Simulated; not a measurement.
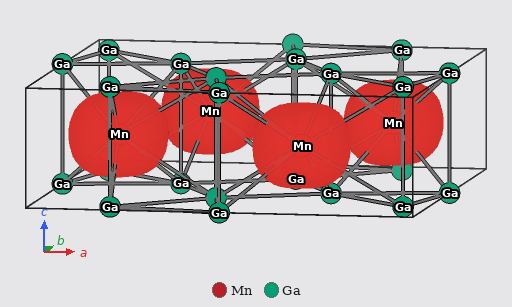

Figure 1: Mn₂Ga₅. Isosurface of the magnetisation density (up minus down) at +0.06 e/Å³ (red), seen slightly off an axis. Sticks mark near contacts.

Space group P4/mbm; spin-polarised.

The calculation used DFT r2SCAN, scalar-relativistic, plane waves, PAW.

### Which atoms carry the moments, and with what signs?

The largest spin moments sit on Mn: +2.9 μB (×4) in one cell of 14 atoms, with smaller moments on other sites: Ga (up to −0.09 μB): parallel moments (a ferromagnetic arrangement) in this solution. The cell of the calculation (14 atoms) carries 10.2 μB of net spin moment.

The run behind this (14 atoms in its input, 2 SCF iterations) took 2.9 min on 4 threads of virtual AMD Turin (Zen 5), with a peak memory of 3.8 GiB. The host was shared with other jobs. The program was a development build.
